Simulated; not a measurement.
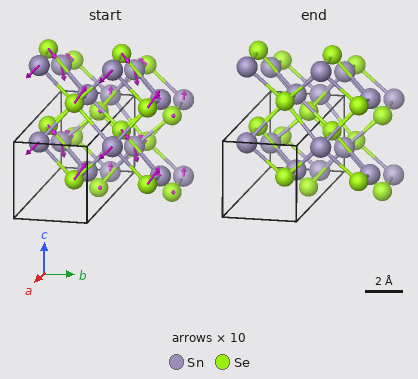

The structure of a crystal of SnSe (built on the database structure type) before (left) and after (right) a relaxation, at one scale. The purple arrows give the displacements (the part carried along by the change of the cell is left out), magnified 10 times.

A ball-and-stick model of the cell of the calculation, repeated 1 × 2 × 2 with one cell outlined, seen slightly off an axis.

Case: shaken.

The calculation used DFT, PBEsol, plane waves, PAW.

Input
```yaml
crystal:
  lattice:
    - [11.6098345125, 0.0286370126, -0.0584649073]
    - [0.0103828309, 4.1380214232, -0.0100120097]
    - [-0.0219307823, -0.010358385, 4.334730634]
  atoms:
    - { symbol: Sn, position: [0.6208459259, 0.7563459272, 0.4089512136] }
    - { symbol: Sn, position: [0.8778721626, 0.265340933, 0.9324464659] }
    - { symbol: Sn, position: [0.3810995576, 0.2448480215, 0.6040827714] }
    - { symbol: Sn, position: [0.1217068929, 0.7479615142, 0.0699841113] }
    - { symbol: Se, position: [0.1427117197, 0.26039756, 0.5104775615] }
    - { symbol: Se, position: [0.6368992241, 0.2334442347, 0.9872101884] }
    - { symbol: Se, position: [0.3552778626, 0.7420934864, 0.0174446006] }
    - { symbol: Se, position: [0.8591286924, 0.7326853226, 0.4557320763] }
kpoints:
  mp_grid: { grid: [2, 4, 4] }
hamiltonian:
  xc: pbesol
scf:
  occupations: { method: fermi_dirac, width: 0.05 }
relax:
  f_tol: 0.01
  cell: {}
  max_steps: 120
output:
  write_density: true
  write_potential: true
  elf: true
  volumetric_format: npy
```

Run as
```bash
dft run input.yaml --threads 4 --pin off --max-ram 4608MiB --backend cpu --events-out ev --progress --plain --runs-dir out
```

**Summarise the run.**

Over 4 accepted moves (5 points after the start) the energy falls by 11.0 meV per atom. Largest force component: 0.34 eV/Å at the start, 0.0041 eV/Å at the end. The pressure goes from −0.09 to −0.01 GPa. The SCF was repeated once at an unchanged geometry on a basis and grid sized afresh for the cell, which shifted the energy by less than 0.05 meV per atom at most. The atom that moves furthest relative to the cell is Se8 (0.12 Å roughly along [0 2 3]). By element the largest moves are Se 0.12 Å, Sn 0.11 Å. The volume changes by −0.5 %, with a 11.610 → 11.543 Å (−0.6 %), b 4.138 → 4.173 Å (+0.8 %), c 4.335 → 4.300 Å (−0.8 %), α 90.3° → 90.0°, β 90.6° → 90.0°, γ 89.7° → 90.0°. Among the contacts that change: Sn2–Se8 2.983 → 3.207 Å, Sn2–Se8 (another image) 3.021 → 2.819 Å, Sn1–Se6 3.322 → 3.207 Å, Sn1–Se6 (another image) 2.706 → 2.819 Å. Among the angles between lasting bonds that change: Se8–Sn2–Se8 89.7° → 95.5°, Sn2–Se8–Sn2 89.7° → 95.5°, Se8–Sn2–Se8 96.1° → 90.8°. The space group (tolerance 0.01 Å) goes from P1 (No. 1) to Pnma (No. 62). Cost: 47 s on 4 threads of Arm Neoverse V2, with other jobs on the host, peak memory 0.75 GiB.

Limits of the set-up: without a dispersion correction the spacing of layers or molecules that only dispersion holds together is unreliable.
